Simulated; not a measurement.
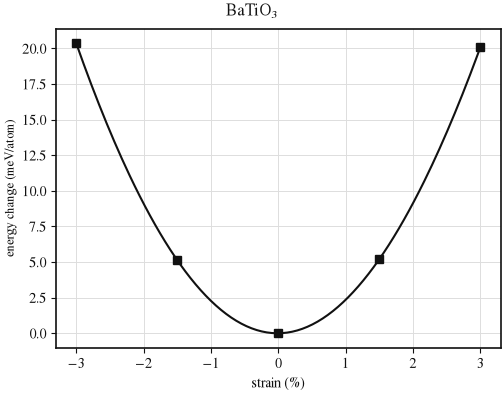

The picture above shows the energy change against strain for BaTiO₃, space group P4mm (No. 99).

The given structure:
```
CELL_PARAMETERS angstrom
3.97275 0.00000 0.00000
0.00000 3.97275 0.00000
0.00000 0.00000 4.11141
ATOMIC_POSITIONS crystal
Ba 0.50000 0.50000 0.58497
Ti 0.00000 0.00000 0.10308
O 0.00000 0.50000 0.06296
O 0.50000 0.00000 0.06296
O 0.00000 0.00000 0.54603
```

Computed with an electronic-structure code: energy, stress and cell of a relaxed crystal along a series of strains, atoms and what the cell freedom names relaxed within the symmetry; plane waves with PAW datasets, Γ-centred k mesh; energies extrapolated to zero smearing. Level: r2SCAN, no spin polarisation.

- wave cutoff: 500 eV
- k mesh: 8×8×8
- occupations: Gaussian
- smearing width: 0.02 eV
- strain kind: biaxial in the ab plane
- cell freedom: length and tilt of c free

From this curve and the settings, what does the calculation give for the band gap, volume change and c/a at the same points?

The band gap stays open and runs from 2.313 eV at strain −3.0 % to 2.131 eV at 3.0 %. The volume change goes from 0.00 % at strain −3.0 % to 2.47 % at 3.0 %, not monotonically, with a low of −0.51 % at −1.5 %. The c/a falls from 1.1340 at strain −3.0 % to 0.9704 at 3.0 %.

```json
{"strain (%)": "-3.0", "band gap (eV)": "2.313", "volume change (%)": "0.00", "c/a": "1.1340"}
{"strain (%)": "-1.5", "band gap (eV)": "2.273", "volume change (%)": "-0.51", "c/a": "1.0774"}
{"strain (%)": "0.0", "band gap (eV)": "2.229", "volume change (%)": "0.00", "c/a": "1.0349"}
{"strain (%)": "1.5", "band gap (eV)": "2.181", "volume change (%)": "1.07", "c/a": "1.0003"}
{"strain (%)": "3.0", "band gap (eV)": "2.131", "volume change (%)": "2.47", "c/a": "0.9704"}
```

Wall times with 5 atoms in the input: r2SCAN single point, 26 s on one thread of Intel Xeon Platinum 8488C (Sapphire Rapids); r2SCAN cell relaxation (4 runs), 5.6 to 7.3 min each on one thread of Intel Xeon at 2.5 GHz (Skylake/Cascade Lake). Launch command: `dft run input.yaml --threads 1 --pin off --max-ram 2560MiB --backend cpu --events-out ev --progress --plain --runs-dir out`. The times give a sense of scale, and aren't a controlled comparison. The hosts were shared with other jobs. The program was a development build.
